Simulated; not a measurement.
```xyz
9
Lattice="3.6108 0.0000 0.0000 -1.8054 3.1270 0.0000 0.0000 0.0000 17.1134" Properties=species:S:1:pos:R:3 pbc="T T T"
Mn    0.0000    0.0000    0.0000
Mn    1.8054    1.0423    5.7044
Mn    0.0000    2.0847   11.4090
Cl    0.0000    0.0000    4.2783
Cl    1.8054    1.0423    9.9827
Cl    0.0000    2.0847   15.6873
Cl    1.8054    1.0423    1.4261
Cl    0.0000    2.0847    7.1306
Cl    0.0000    0.0000   12.8350
```

Space group R-3m; not relaxed (largest force 0.4 eV/Å); spin-polarised.

The calculation used DFT, PBEsol, PAW with the program's default frozen-core files, scalar-relativistic.

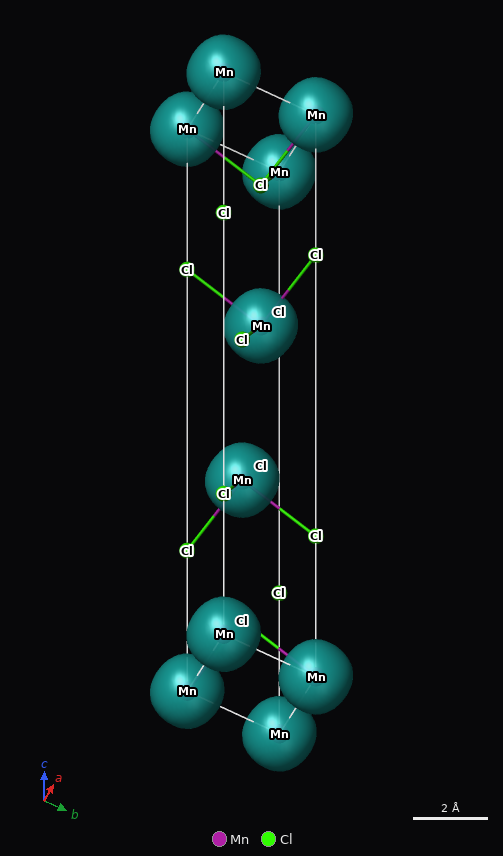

MnCl2. Isosurfaces of the spin density (up minus down) at +0.15 (teal) and −0.15 e/Å³ (pink), seen at an oblique angle. Sticks mark near contacts.

**Describe the spin distribution.**

The spin density sits on Mn: +4.3 μB (×3) in one cell of 9 atoms, with smaller moments on other sites: Cl (up to +0.12 μB): parallel moments, as they must be, since the calculation's own cell holds one magnetic site. The cell of the calculation (3 atoms) carries 5.0 μB of net spin moment. Only one sign reaches the isovalue.

Time and hardware: the run behind this (3 atoms in its input) took 10 s of wall time on 2 threads of Arm Neoverse V2, with a peak memory of 0.45 GiB. Launch command: `dft run input.yaml --threads 2 --pin off --max-ram 6144MiB --backend cpu --events-out ev --progress --plain --runs-dir out`. The host was shared with other jobs. The program was a development build.
